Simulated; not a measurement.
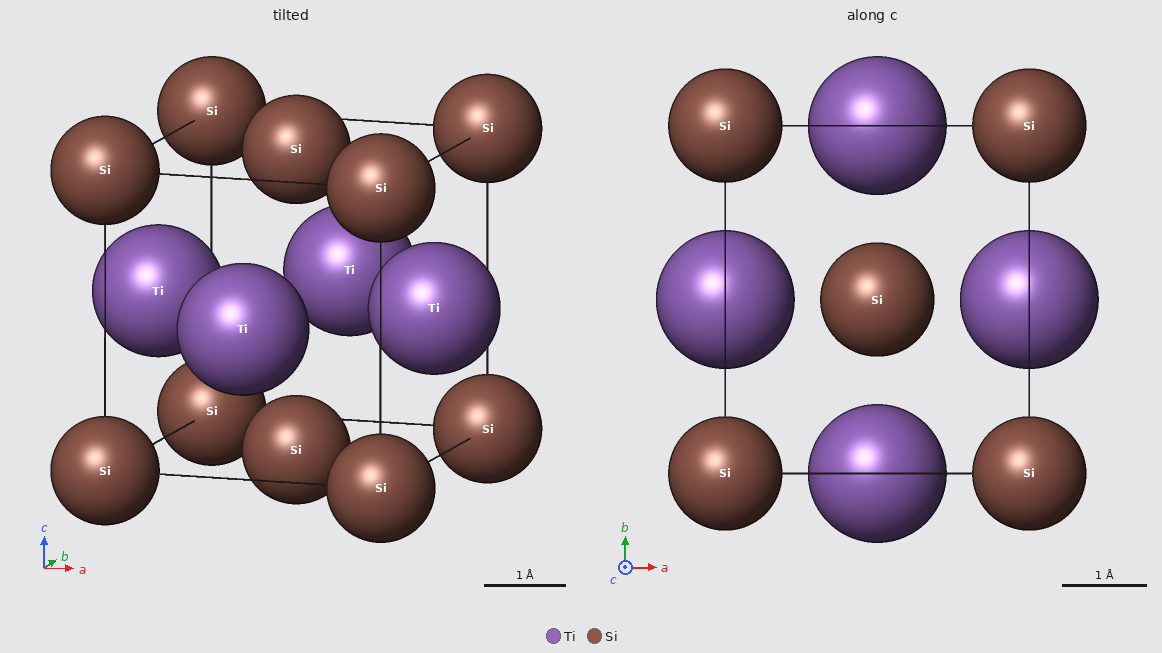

Drawn in the spheres-only manner and seen slightly off an axis and along the c axis. The wireframe shows the conventional unit cell.

TiSi, space group Cmmm (No. 65), a = 3.63 Å, b = 4.16 Å, c = 3.81 Å, α = 90.00°, β = 90.00°, γ = 90.00°.

Setup: unnamed code, DFT r2SCAN, scalar-relativistic, plane waves, PAW; a 500 eV plane-wave basis, k-points about 0.10 Å⁻¹ apart, Gaussian smearing of 0.15 eV, no spin polarisation.

What is the electronic character?

Answer. A metal: bands cross the Fermi level.

Give the pressure and its sign.

Answer. The computed pressure is 0.0 GPa, close to zero.

Its origin is a structure listed in the Materials Project. Earlier steps of the study, as a rule a relaxation of our own, may have changed the cell and positions, so they can lie some per cent off the listed ones. It was the input of a calculation with the program.

Cost: the r2SCAN single point behind this (2 atoms in its input) needed 58 s (wall time) on one thread of Arm Neoverse V2, with a peak memory of 0.95 GiB. The host was shared with other jobs. The program was a development build.
